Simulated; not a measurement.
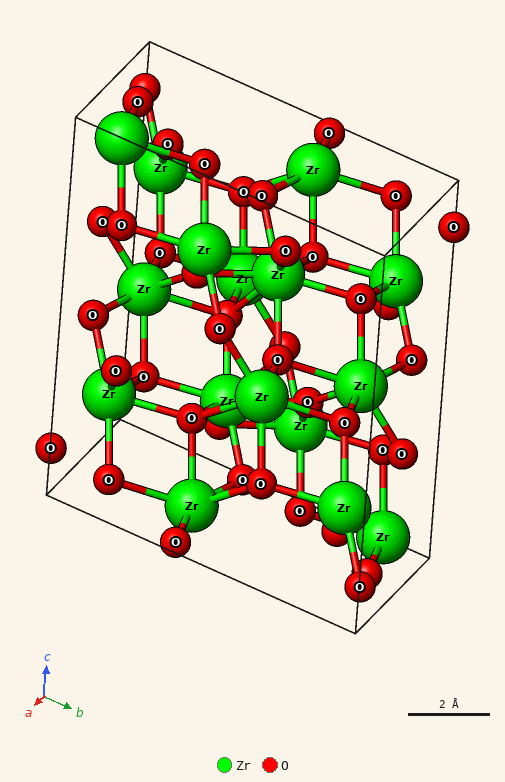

*The structure (ball-and-stick view of the cell of the calculation, seen slightly off an axis).*

**Single-point calculation of ZrO2 (part 1 of 2)**

- system: ZrO2 (48 atoms in the cell)
- method: DFT PBE, scalar-relativistic, plane waves, PAW, no spin polarisation

The structure derives from an entry of the Crystallography Open Database.

Output:
```
Engine: dft, x86_64-unknown-linux-gnu
Pseudopotentials: kind: paw
Pseudopotential: Zr, paw, valence charge 12, recommended cutoff 420 eV (normal), Zr.paw
Pseudopotential: O, paw, valence charge 6, recommended cutoff 420 eV (normal), O.paw
Functional definition: PBE
  parameter kappa = 0.804
  parameter beta = 0.06672455060314922
  exchange = pbe_x(kappa = kappa, mu = beta*pi^2/3)
  correlation = pbe_c(beta = beta)
Crystal: 48 atoms, lattice volume = 563.039 Å³
Basis set: ecut = 420 eV, 11017 PW (Γ), exchange–correlation on 120×120×128 points (8 copies of the dense FFT grid, shifted against one another)
Bands: 240, of which v1, the nominal top of the filled ones, is band 192 counted from 1 (191 counted from 0)
Symmetry: 16 space group operations
Space group: P21/c (ITA 14), of the structure as read, at distance tolerance 8.3e-5 Å
k-points: 6 of 8
Non-local potential: Zr, projectors of the file, l = 0: 3, l = 1: 2, l = 2: 2, l = 3: 2
Non-local potential: O, projectors of the file, l = 0: 2, l = 1: 2, l = 2: 1
PAW form: soft (Blöchl's): semilocal exchange-correlation on the pseudo side does not see the compensation charge
PAW one-centre angular grid: Zr, 590 points (default); XC on 64 Gauss nodes
PAW one-centre angular grid: O, 110 points (default); XC on 64 Gauss nodes
Initial density: superposition of atomic densities (neutral atoms: chi_scale 0, normalization atom), corrected by the library's trained network
Initial wavefunctions: pseudopotential atomic-orbital guess
Functional: x = pbe(κ = 0.804, μ = 0.2195149727645171), c = pbe(β = 0.06672455060314922)
SCF iter   1: F=—  HF=-85184.296605 eV  |F-HF|=—  |Δ(HF+E_count)|=         —  Δρ=3.53e-3  dr2=2.31e-2  ethr=1.77e-3  ⟨swp⟩=4.5  Hψ=5350  notcnv=0  defer=71
preconditioner: auto → Resta (q_TF=auto, 2.560 Å⁻¹)  ε∞=4.1  [insulator: Δε(μ)=3.680 eV  Ē_g=16.705 eV  σ=0.050 eV  W_gap=1.00  n_scr=160 (ndim 8)  ℏωp=29.4 eV  f_vac=0.028  D(μ)=0.00/eV (n_scr^D=0)  ε∞_Penn≈4.1]
SCF iter   2: F=—  HF=-85184.298699 eV  |F-HF|=—  |Δ(HF+E_count)|=   2.09e-3  Δρ=1.83e-3  dr2=4.70e-3  ethr=6.02e-6  ⟨swp⟩=2.0  Hψ=2806  notcnv=0  defer=71
SCF iter   3: F=—  HF=-85184.302528 eV  |F-HF|=—  |Δ(HF+E_count)|=   3.83e-3  Δρ=7.39e-4  dr2=1.27e-3  ethr=1.22e-6  ⟨swp⟩=2.0  Hψ=1879  notcnv=0
automatic band count: iteration 3 solves 222 bands in place of 240: the levels show a gap, and the empty bands left out lie too high to hold charge; the band table lists the bands solved (type scf.n_extra_bands for more)
SCF iter   4: F=—  HF=-85184.303495 eV  |F-HF|=—  |Δ(HF+E_count)|=   9.67e-4  Δρ=9.46e-5  dr2=2.87e-5  ethr=3.30e-7  ⟨swp⟩=2.0  Hψ=1964  notcnv=0
SCF iter   5: F=—  HF=-85184.302864 eV  |F-HF|=—  |Δ(HF+E_count)|=   6.31e-4  Δρ=5.44e-5  dr2=1.31e-5  ethr=7.48e-9  ⟨swp⟩=2.0  Hψ=2253  notcnv=0
SCF iter   6: F=—  HF=-85184.302863 eV  |F-HF|=—  |Δ(HF+E_count)|=   6.01e-7  Δρ=1.52e-5  dr2=1.27e-6  ethr=3.40e-9  ⟨swp⟩=2.0  Hψ=1885  notcnv=0
SCF iter   7: F=-85184.302864 eV  HF=-85184.302864 eV  |F-HF|=1.13e-7  |Δ(HF+E_count)|=   5.53e-7  Δρ=4.09e-6  dr2=9.61e-8  ethr=2.60e-11  ⟨swp⟩=8.3  Hψ=5398  notcnv=0
SCF 1 converged in 7 iterations: F = -85184.302864 eV  dr2 = 9.61e-8
  greatest PAW one-centre occupation: 0.995 electrons in one spin orbital (limit 2), on the Zr atom at site 15 (counted from 0), in its partial waves of l = 0
SCF converged after 7 iterations
Free energy (F): -85184.302864 eV
Harris-Foulkes:  -85184.302864 eV  (|F-HF|=1.13e-7)
Internal energy: -85184.302864 eV  (E = F + TS)
E sigma→0 (E₀):  -85184.302864 eV
Fermi energy:    12.361803 eV
--- Per-component energies (eV) ---
  E_band       = -1450.163253
  E_kinetic    = 11007.165673
  E_local      = -20324.125065  (includes V_loc(G=0)·N_el)
  E_nonlocal   = 2742.885992
  E_hartree    = 6824.367608
  E_xc         = -4989.897418
  E_vxc        = -6122.732695  (∫ρ·V_xc dr)
  E_paw        = -52304.018730  (= ΣΔE_a)
  E_vpaw       = -2402.192757  (= ΣTr[D̂ρ^β])
  E_aug_tail   = 0.079772  (compensation charges beyond the density's cutoff)
  E_ewald      = -28140.760696
  E_smearing   = -0.000000  (= −TS)
  E_closure    = -0.000000  (closes the sum)
  Σ components = -85184.302864   (vs F -85184.302864, Δ=0.00e0)
--- Forces (eV/Å), atoms counted from 1 ---
  atom   1  Zr     0.00208783     0.11191237     0.08308064
  atom   2  Zr     0.00208783     0.11191237     0.08308064
  atom   3  Zr     0.00208783     0.11191237     0.08308064
  atom   4  Zr     0.00208783     0.11191237     0.08308064
  atom   5  Zr    -0.00208783     0.11191237    -0.08308064
  atom   6  Zr    -0.00208783     0.11191237    -0.08308064
  atom   7  Zr    -0.00208783     0.11191237    -0.08308064
  atom   8  Zr    -0.00208783     0.11191237    -0.08308064
  atom   9  Zr    -0.00208783    -0.11191237    -0.08308064
  atom  10  Zr    -0.00208783    -0.11191237    -0.08308064
  atom  11  Zr    -0.00208783    -0.11191237    -0.08308064
  atom  12  Zr    -0.00208783    -0.11191237    -0.08308064
  atom  13  Zr     0.00208783    -0.11191237     0.08308064
  atom  14  Zr     0.00208783    -0.11191237     0.08308064
  atom  15  Zr     0.00208783    -0.11191237     0.08308064
  atom  16  Zr     0.00208783    -0.11191237     0.08308064
  atom  17  O     -0.03214456     0.11168950    -0.03181876
  atom  18  O     -0.03214456     0.11168950    -0.03181876
  atom  19  O     -0.03214456     0.11168950    -0.03181876
  atom  20  O     -0.03214456     0.11168950    -0.03181876
  atom  21  O      0.03214456     0.11168950     0.03181876
  atom  22  O      0.03214456     0.11168950     0.03181876
  atom  23  O      0.03214456     0.11168950     0.03181876
  atom  24  O      0.03214456     0.11168950     0.03181876
  atom  25  O      0.03214456    -0.11168950     0.03181876
  atom  26  O      0.03214456    -0.11168950     0.03181876
  atom  27  O      0.03214456    -0.11168950     0.03181876
  atom  28  O      0.03214456    -0.11168950     0.03181876
  atom  29  O     -0.03214456    -0.11168950    -0.03181876
  atom  30  O     -0.03214456    -0.11168950    -0.03181876
  atom  31  O     -0.03214456    -0.11168950    -0.03181876
  atom  32  O     -0.03214456    -0.11168950    -0.03181876
  atom  33  O     -0.05019189    -0.01205214    -0.07590827
  atom  34  O     -0.05019189    -0.01205214    -0.07590827
  atom  35  O     -0.05019189    -0.01205214    -0.07590827
  atom  36  O     -0.05019189    -0.01205214    -0.07590827
  atom  37  O      0.05019189    -0.01205214     0.07590827
  atom  38  O      0.05019189    -0.01205214     0.07590827
  atom  39  O      0.05019189    -0.01205214     0.07590827
  atom  40  O      0.05019189    -0.01205214     0.07590827
  atom  41  O      0.05019189     0.01205214     0.07590827
  atom  42  O      0.05019189     0.01205214     0.07590827
  atom  43  O      0.05019189     0.01205214     0.07590827
  atom  44  O      0.05019189     0.01205214     0.07590827
  atom  45  O     -0.05019189     0.01205214    -0.07590827
  atom  46  O     -0.05019189     0.01205214    -0.07590827
  atom  47  O     -0.05019189     0.01205214    -0.07590827
  atom  48  O     -0.05019189     0.01205214    -0.07590827
  max |Σ_I F_I| component: 3.99e-17 eV/Å
--- Band table (eV; the first three rows and the last of 6) ---
  k-point 0: bands = ["-37.0018", "-36.9631", "-36.9631", "-36.9627", "-36.9627", "-36.9621", "-36.9621", "-36.9402", "-36.9402", "-36.9398", "-36.9396", "-36.9396", "-36.9392", "-36.9392", "-36.9315", "-36.9315", "-15.6522", "-15.5924", "-15.5845", "-15.5098", "-15.5098", "-15.4900", "-15.4900", "-15.4115", "-15.4115", "-15.4031", "-15.4031", "-15.3996", "-15.3996", "-15.3689", "-15.3689", "-15.2847", "-15.2847", "-15.2477", "-15.2477", "-15.2430", "-15.2430", "-15.2420", "-15.1593", "-15.1342",
      "-15.1342", "-15.1027", "-15.0758", "-15.0758", "-15.0536", "-15.0536", "-15.0444", "-15.0122", "-14.9748", "-14.9689", "-14.9689", "-14.9598", "-14.9598", "-14.9451", "-14.9451", "-14.9406", "-14.9208", "-14.9208", "-14.9095", "-14.9095", "-14.8990", "-14.8641", "-14.8641", "-14.8224", "-7.0897", "-6.2291", "-6.2291", "-6.1446", "-6.1446", "-6.1140", "-6.0789", "-6.0789", "-6.0636", "-6.0636", "-5.9507", "-5.8596", "-5.8209", "-5.8209", "-5.8164", "-5.8164",
      "-5.4711", "-5.4711", "-5.4116", "-5.4116", "-5.3168", "-5.3168", "-5.2913", "-5.2792", "-5.2792", "-5.2754", "-5.2754", "-5.2136", "-5.1785", "-5.1785", "-5.0009", "-4.8967", "5.5041", "5.5082", "5.9612", "6.0602", "6.0602", "6.1085", "6.1113", "6.2107", "6.2107", "6.3608", "6.3608", "6.3668", "6.3668", "6.3945", "6.3945", "6.4595", "6.4871", "6.4871", "6.6240", "6.6240", "6.7261", "6.7261", "6.8449", "6.8449",
      "6.8914", "6.8914", "6.9256", "6.9256", "6.9852", "6.9852", "7.2576", "7.2576", "7.3045", "7.4625", "7.6412", "7.6412", "7.6977", "7.6977", "7.7362", "7.7605", "7.7605", "7.9242", "7.9242", "7.9305", "7.9832", "8.0422", "8.1115", "8.1115", "8.1556", "8.1556", "8.4458", "8.4458", "8.4834", "8.4834", "8.5752", "8.5752", "8.6406", "8.6848", "8.7149", "8.7149", "8.7335", "8.7795", "8.8229", "8.8229",
      "8.8888", "8.9869", "8.9869", "9.0469", "9.0469", "9.1704", "9.1704", "9.1961", "9.1961", "9.3006", "9.3006", "9.3323", "9.4252", "9.5984", "9.5984", "9.5985", "9.5985", "9.6342", "9.6342", "9.6439", "9.6439", "9.7112", "9.8827", "9.8827", "9.9316", "9.9638", "9.9638", "10.0269", "10.0525", "10.0525", "10.3112", "10.5256", "14.3888", "14.3888", "14.5625", "14.8232", "14.8232", "14.8928", "14.8928", "14.9054",
      "15.0496", "15.0496", "15.1508", "15.1508", "15.1821", "15.4226", "15.4226", "15.4521", "15.5348", "15.6459", "15.6459", "15.7173", "15.7173", "15.9236", "15.9236", "15.9325", "16.0276", "16.0825", "16.0825", "16.0875", "16.0875", "16.2982"]
```

Cost: the run behind this (48 atoms in its input) took 6.7 s of wall time on 4 threads of Intel Xeon 6975P-C (Granite Rapids), with a peak memory of 3.1 GiB. The command was `dft run input.yaml --threads 4 --pin off --max-ram 10240MiB --backend cpu --events-out ev --progress --plain --runs-dir out`. The host was shared with other jobs. The program was a development build.
